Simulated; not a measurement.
Input file:

```
crystal:
  lattice:
    - [-1.5107047226, 2.6166173349, 0.0]
    - [-3.0214094452, 0.0, 0.0]
    - [-1.5107047226, 0.8722057783, 4.7833891744]
  atoms:
    - { symbol: Cd, position: [0.5, 0.5, 0.5] }
    - { symbol: Ag, position: [0.0, 0.0, 0.0] }
basis:
  ecutwfc: 420
  fft_grid_basis: typed
kpoints:
  mp_grid: { grid: [15, 15, 14] }
hamiltonian:
  xc: lda
  pseudopotentials: { kind: paw }
scf:
  occupations: { method: gaussian, width: 0.05 }
output:
  forces: true
  stress: true
  eigenvalues: true
  bader: true
  write_density: true
  volumetric_format: npy
  elf: true
```

Command:

```sh
dft run input.yaml --threads 1 --pin off --max-ram 2560MiB --backend cpu --events-out ev --progress --plain --runs-dir out
```

The picture shows the conventional cell (a = 3.02 Å, b = 3.02 Å, c = 14.35 Å, α = 90.00°, β = 90.00°, γ = 120.00°).

Space group R-3m; the calculation finds a residual pressure of about −7 GPa at this fixed cell. The cell comes from a database of computed structures, not from a measurement.

The calculation used DFT LDA, scalar-relativistic, plane waves, PAW.

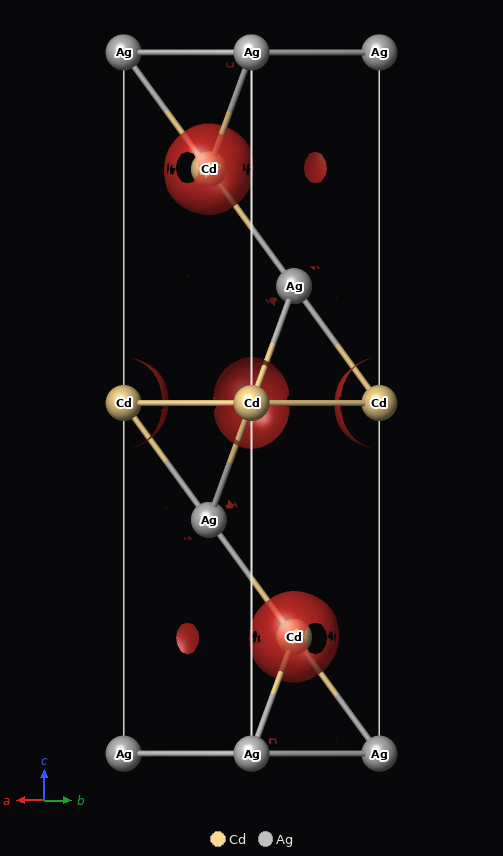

CdAg. Bonding charge density, ρ(crystal) − Σ ρ(neutral atoms): red surfaces at −0.03, none at +0.03 e/Å³, in the conventional cell seen along [110] (the regions close to the nuclei are left out). Cores are masked to 0.9 Å (Cd) and 0.9 Å (Ag).

Core electrons are frozen (PAW), so the fields are smoothed inside the atomic spheres.

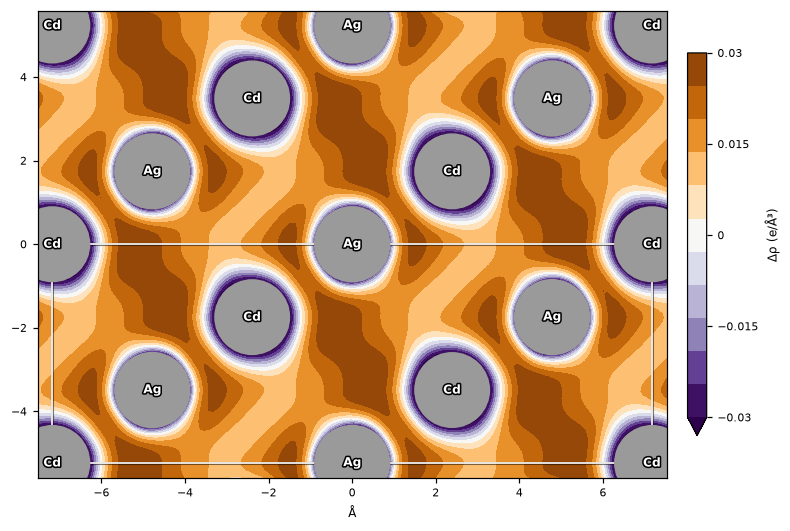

Also shown: a map on the (110) plane of the conventional cell, with grey discs over the atomic cores.

Q: What does the deformation density say about the bonding?

A: Ag–Cd (2.96 Å): Δρ is +0.02 e/Å³ at the midpoint.
Cd–Cd (3.02 Å): Δρ is +0.011 e/Å³ at the midpoint (this contact isn't in the plane drawn).
Ag–Ag (3.02 Å): Δρ is +0.03 e/Å³ at the midpoint (this contact isn't in the plane drawn).
Over the whole cell, outside the masked cores, the largest gain, 0.03 e/Å³, lies 1.7 Å from a silver nucleus and 2.1 Å from a cadmium one, and the largest loss lies at the edge of the masked core of Cd.
In all about 0.21 e an atom is rearranged against the free atoms.

Timing: the run behind this (2 atoms in its input) needed 81 s of wall time on one thread of Arm Neoverse N1, with a peak memory of 0.75 GiB. The host was shared, and the program was a development build.
